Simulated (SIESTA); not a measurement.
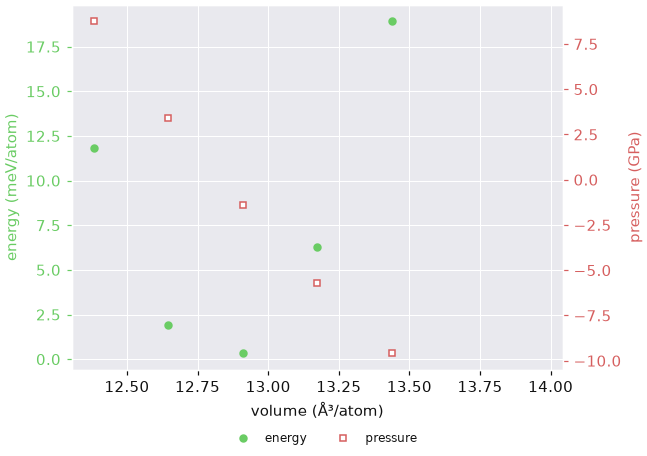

Plotted: energy and pressure against volume for ZrC, space group P6_3/mmc (No. 194).

Cell as given: a = 3.391 Å, b = 3.391 Å, c = 5.290 Å, α = 90.00°, β = 90.00°, γ = 120.00°; 4 atoms.

How it was computed, with SIESTA 5.4.2: DFT in numerical atomic orbitals with pseudopotentials, no spin polarisation; energies at scaled volumes of the given cell, shape and fractions fixed, counted from the fit's minimum, third-order Birch-Murnaghan fit. Level: PBEsol.

- k mesh: 9×9×5
- occupations: Fermi–Dirac
- smearing width: 0.05 eV
- potentials: PseudoDojo 0.4 standard, converted to PSML, two zetas on semicore shells
- program settings: basis DZP, mesh cutoff 800 Ry

The points at volume 13.70 Å³/atom and 13.96 Å³/atom are left out of the plot. What values does the calculation give there?

```tsv
volume (Å³/atom)	energy (meV/atom)	pressure (GPa)
13.70	37.63	-13.08
13.96	61.79	-16.23
```

Caveats: mulliken charges mean little with such far-reaching orbitals; the atomic fractions, and in a volume scan the shape, are frozen while scaling, which makes layered, chain and framework solids too stiff.

Time and hardware: the PBEsol equation of state behind this (4 atoms in its input) took 16 min (wall time) on one thread of Arm Neoverse V1. The host was shared, so the time is rough.
